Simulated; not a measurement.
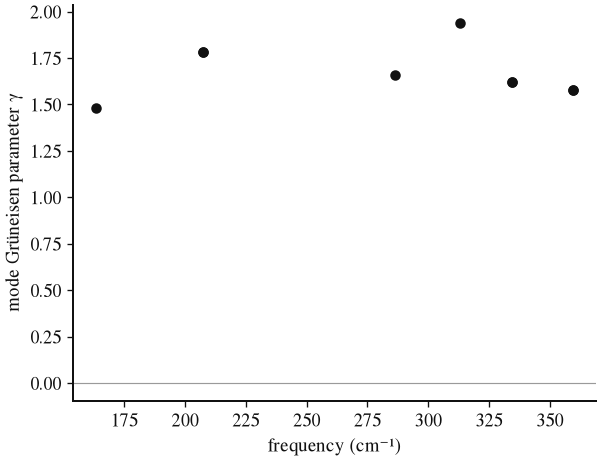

Plotted: mode Grüneisen parameters against frequency for TaAl₃, space group I4/mmm (No. 139).

Structure:
```xyz
4
Lattice="-1.9150 1.9150 4.2531 1.9150 -1.9150 4.2531 1.9150 1.9150 -4.2531" Properties=species:S:1:pos:R:3 pbc="T T T"
Ta    0.0000    0.0000    4.2531
Al    0.0000    0.0000    0.0000
Al    0.0000    1.9150    2.1265
Al    1.9150    0.0000    2.1265
```

How it was computed, with an electronic-structure code: mode Grüneisen parameters, minus d ln(frequency) over d ln(volume), from cells at 0.98 and 1.02 times the rest volume with shape and atoms relaxed, modes matched by rank; plane waves with PAW datasets, Γ-centred k mesh. Level: PBEsol, no spin polarisation.

wave cutoff 420 eV; k mesh 16×16×16; occupations Fermi–Dirac; smearing width 0.15 eV; phonon method linear response; q mesh 1×1×1.

Q: What range do the mode Grüneisen parameters cover, and does any mode soften under pressure?

A: They run from 1.48 to 1.94; none is negative, so every mode shown stiffens under compression.

Note: metal sensitive to the k mesh.

Wall-clock times: PBEsol fixed-volume relaxation (2 runs, 4 atoms), 77 to 78 s each; PBEsol cell relaxation (4 atoms), 80 s; PBEsol phonon run (3 runs), 7 to 7.4 min each. They ran on one thread of Arm Neoverse V1. The times give a sense of scale, and aren't a controlled comparison. The hosts were shared, and the program was a development build.
